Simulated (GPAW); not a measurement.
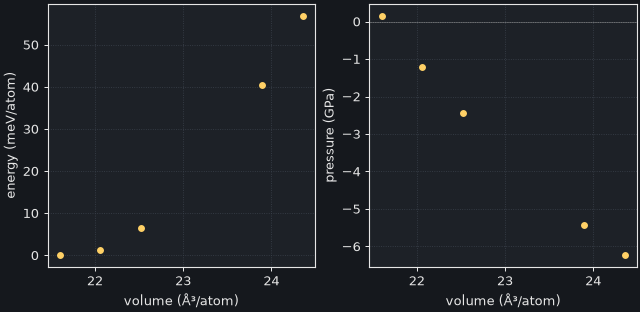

Plotted: energy and pressure against volume for CaS, space group Fm-3m (No. 225).

The given structure:
```
Ca S
1.0
     0.00000    2.84300    2.84300
     2.84300    0.00000    2.84300
     2.84300    2.84300    0.00000
Ca S
1 1
Direct
  0.00000 0.00000 0.00000
  0.50000 0.50000 0.50000
```

Method: PAW DFT in plane waves, on a grid or in atomic orbitals, no spin polarisation; energies at scaled volumes of the given cell, shape and fractions fixed, counted from the fit's minimum, third-order Birch-Murnaghan fit (GPAW 26.7.0). Level: LDA.

```
         setting                                 value
          k mesh                                 8×8×8
     occupations                           Fermi–Dirac
  smearing width                               0.05 eV
      potentials  GPAW PAW data sets (gpaw data 1.2.1)
     wave cutoff                                600 eV
program settings                              basis pw
```

The points at volume 22.98 Å³/atom and 23.44 Å³/atom are left out of the plot. What values does the calculation give there?

```json
{"volume (Å³/atom)": "22.98", "energy (meV/atom)": "14.87", "pressure (GPa)": "-3.55"}
{"volume (Å³/atom)": "23.44", "energy (meV/atom)": "26.29", "pressure (GPa)": "-4.54"}
```

Keep in mind: the fit and the printed pressures don't fully agree, or the minimum lies near the end of the range.

Run time: the LDA equation of state behind this (2 atoms in its input) took 48 s of wall time on one thread of Intel Xeon 6975P-C (Granite Rapids). The host was shared with other jobs, which can slow a run.
